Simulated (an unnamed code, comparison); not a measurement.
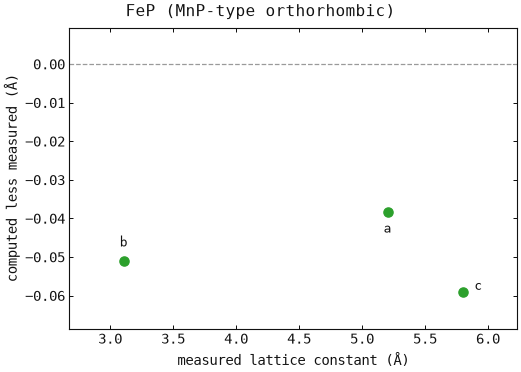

Plotted: comparison of calculated and measured values of the lattice constant for FeP (MnP-type orthorhombic), space group Pnma (No. 62). The deviations are plotted against the measured values.

Calculation (unnamed code): density functional and related methods for the ideal system with static nuclei, beside a published experiment.

- method: r2SCAN
- wave cutoff: 500 eV
- k mesh: 8x12x6

The measurement: powder X-ray diffraction; powder.

**How well does the calculation follow the measurement?**

The mean deviation, computed less measured, is −0.049 Å and the mean absolute deviation 0.049 Å; every computed value is too low.

Caveats: about the measurement of a: measurement temperature not stated; same axis in the same Pnma setting; measured at an unstated temperature, computed for static nuclei; about the measurement of b: measurement temperature not stated; same axis in the same Pnma setting; measured at an unstated temperature, computed for static nuclei; about the measurement of c: measurement temperature not stated; same axis in the same Pnma setting; measured at an unstated temperature, computed for static nuclei.

Notes kept with the whole set of runs made for this paper; some concern runs or levels that aren't shown here:
- the PBE run may lie on a higher electronic state than the lowest, so its differences and fits are less sure
- the r2SCAN run may lie on a higher electronic state than the lowest, so its differences and fits are less sure
- the PBE (300 eV and coarse mesh) run may lie on a higher electronic state than the lowest, so its differences and fits are less sure
- Runs in an order other than the parallel one start from the cell relaxed with parallel moments.
- Several PBE (300 eV and coarse mesh) runs start on purpose from the saved state of the run before and warn of a different spin seed; their moments stay within 0.005 μB of the ground state's.
- Several PBE runs start on purpose from the saved state of the run before and warn of a different spin seed; their moments stay within 0.005 μB of the ground state's.
- Several r2SCAN runs start on purpose from the saved state of the run before and warn of a different spin seed; their moments stay within 0.005 μB of the ground state's.
- The PBE (300 eV and coarse mesh) energy-volume fit is poor and is not used.

The computed values:

| value | computed lattice constant (Å) | measured |
| --- | --- | --- |
| a | 5.165 | 5.203 |
| b | 3.057 | 3.108 |
| c | 5.743 | 5.802 |

Cost: 4 of the runs behind this (unnamed code; inputs of 8 atoms) needed 2.3 to 12 min of wall time each, on 2 to 4 threads of various Arm Neoverse and Intel Xeon processors. Among them: PBE cell relaxation, 2.3 min on 4 threads; r2SCAN cell relaxation, 12 min on 4 threads. Launch command of the longest: `dft run input.yaml --threads 4 --pin off --max-ram 10240MiB --backend cpu --events-out ev --progress --plain --runs-dir out`. The times give a sense of scale, and aren't a controlled comparison. The hosts were shared with other jobs. The unnamed code was a development build.
